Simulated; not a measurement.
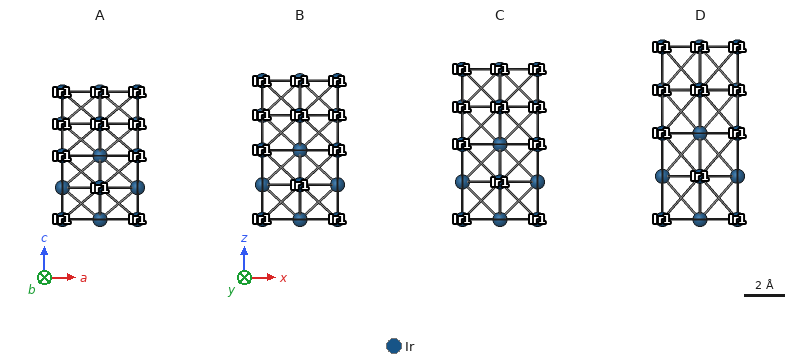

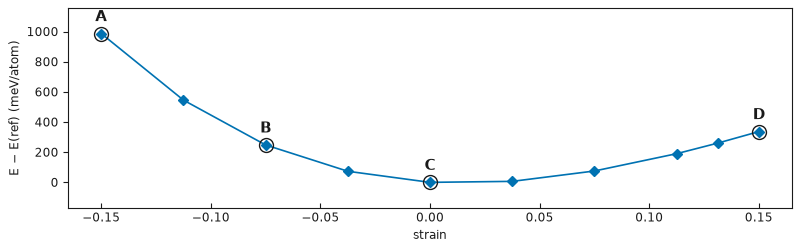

Crystalline Ir (Fm-3m): the cell is strained along z alone, with the atoms kept at their fractional coordinates. x, y and z are the Cartesian axes of the input. The lettered frames are marked on the plot. A ball-and-stick model of the conventional cell (4 times the calculation's cell), repeated 1 × 2 × 2 with one cell outlined, seen along the b axis. Lengths and directions refer to the drawn axes.

Method: DFT PBE, scalar-relativistic, plane waves, PAW. Settings: plane-wave cutoff 420 eV; k-point mesh 22 × 22 × 22; occupations gaussian; smearing width 0.15 eV; no spin polarisation. Energies (free energies at the smearing named) are counted from the cell as listed in its source, which wasn't relaxed.

Q: Read off the main features of the energy profile.

A: Of the computed points the lowest is at the strain 0.00, 0 meV/atom. The end points stand at 987 meV/atom (−0.15) and 337 meV/atom (0.15). The unrelaxed reference is under a pressure of 9.1 GPa, which tilts the curve. The distortion takes the space group from Fm-3m to I4/mmm. At the strain −0.15 the cell of the drawing goes c 3.839 → 3.263 Å.

Cost: 10 of the runs behind this (PBE single point) took 5.1 to 23 s of wall time each (median 11 s), on one thread of Intel Xeon Platinum 8259CL (Skylake/Cascade Lake). Launch command: `dft run input.yaml --threads 1 --pin off --max-ram 2560MiB --backend cpu --events-out ev --progress --plain --runs-dir out`. The hosts were shared, so the times are rough. The program was a development build.
